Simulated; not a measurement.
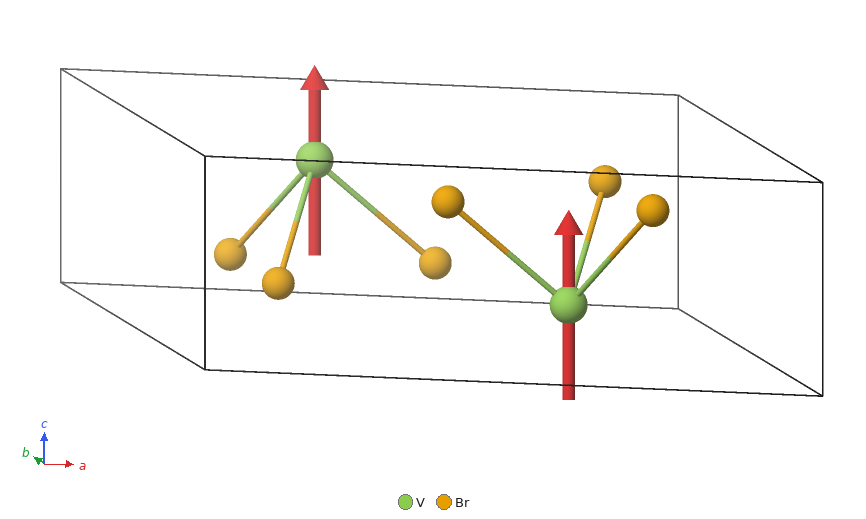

An orthographic ball-and-stick view of the structure, slightly off an axis. One simulation cell is framed, with atoms on its boundary repeated. Arrows are the site magnetic moments above 0.25 μB (those induced on non-metal atoms are left out); longer means larger, and red and blue are up and down (without spin-orbit coupling the axis itself is arbitrary).

This is the state reached for VBr3. All computed values are from DFT PBEsol, scalar-relativistic, plane waves, PAW. Settings: E_cut = 420 eV, a 6×6×10 grid in reciprocal space, Gaussian smearing of 0.1 eV, collinear spins.

### What do the arrows say about the order?

Ferromagnetic (within this cell). Site moments: 2 V +1.8 μB. The net spin moment of the whole cell is 4.0 μB, including what lies between the atoms and on sites without an arrow.

It derives from a structure listed in the Materials Project. It was relaxed at fixed volume with the program, DFT PBEsol, scalar-relativistic, plane waves, PAW.

Time and hardware: the PBEsol fixed-volume relaxation behind this (8 atoms in its input) needed 3.3 min of wall time on 2 threads of Arm Neoverse V2, with a peak memory of 1 GiB. The host was shared with other jobs. The program was a development build.
